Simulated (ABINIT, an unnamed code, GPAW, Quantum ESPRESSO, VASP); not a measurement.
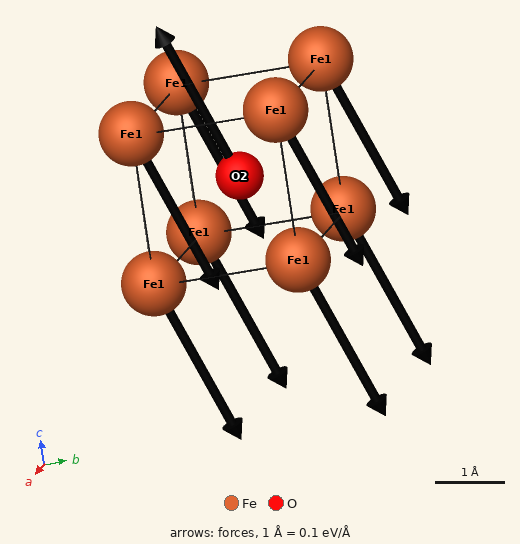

FeO (2 atoms) with its atoms moved off their places at random, by some hundredths of an ångström. The arrows are the forces from unnamed-code LAPW (all-electron). The parent cell is a structure as deposited in the Crystallography Open Database.

```
Fe O
1.0
     0.00000    2.15540    2.15540
     2.15540    0.00000    2.15540
     2.15540    2.15540    0.00000
Fe O
1 1
Direct
  0.01050 0.99977 0.02106
  0.51406 0.51299 0.49061
```

The same cell was run in five programs or potential sets. Alike in all runs: functional PBE; k mesh 11 × 11 × 11 on the run's cell of 2 atoms; occupations fermi-dirac, width 0.05 eV; collinear spin, ferromagnetic start; no spin-orbit coupling. The table gives the Cartesian components of the force on Fe1; with the net force removed, that on O2 is equal and opposite.

| program | Fx on Fe1 (eV/Å) | Fy on Fe1 (eV/Å) | Fz on Fe1 (eV/Å) |
| --- | --- | --- | --- |
| unnamed-code LAPW (all-electron) | -0.109 | -0.174 | 0.106 |
| ABINIT (JTH PAW PBE v2.0) | ? | ? | ? |
| Quantum ESPRESSO (SSSP 1.3 efficiency) | -0.114 | -0.181 | 0.110 |
| VASP (PBE potentials, release 64 Fe, O) | -0.112 | -0.178 | 0.109 |
| GPAW (PAW data 1.2.1) | -0.123 | -0.197 | 0.120 |

**Estimate the row of ABINIT (JTH PAW PBE v2.0).**

(-0.107, -0.169, 0.104) eV/Å on Fe1. The medians of the other rows are -0.113, -0.179, 0.110 eV/Å.

**How well do the programs agree?**

The size of the force spans 0.225 to 0.261 eV/Å. Against the median force vectors, the rows deviate by 0.005 eV/Å rms as a rule, and GPAW (PAW data 1.2.1) most, by 0.024 eV/Å. With one functional throughout, the spread comes from potentials, basis sets and numerical settings, or from slightly different magnetic solutions. Deviations count direction as well as size.

Caveat: a cell with one magnetic atom can't hold antiferromagnetic order, which such compounds often take.

How long it took:

- unnamed code: 194 s of wall time on 2 threads of an Intel Xeon Platinum 8259CL (Skylake/Cascade Lake), started by `dft run input.yaml --threads 2 --pin off --max-ram 6144MiB --backend cpu --events-out ev --progress --plain --runs-dir out`.
- ABINIT: on 1 thread of an Arm Neoverse V2, started by `abinit run.abi > log 2>&1`.
- Quantum ESPRESSO: on 1 thread of an Arm Neoverse V2, started by `OMP_NUM_THREADS=1 pw.x -in pw.in > pw.out`.
- VASP: on 1 core of an Intel Xeon Platinum 8259CL (Skylake/Cascade Lake), started by `mpirun -np 1 vasp_std > vasp.out`.
- GPAW: on 1 thread of an AMD EPYC 7R43 (Zen 3), started by `OMP_NUM_THREADS=1 python run.py`.

Each run was timed once on a shared host, so it is rough. A run may also have computed things that aren't shown. The unnamed code was a development build. The version of Quantum ESPRESSO was 7.5.
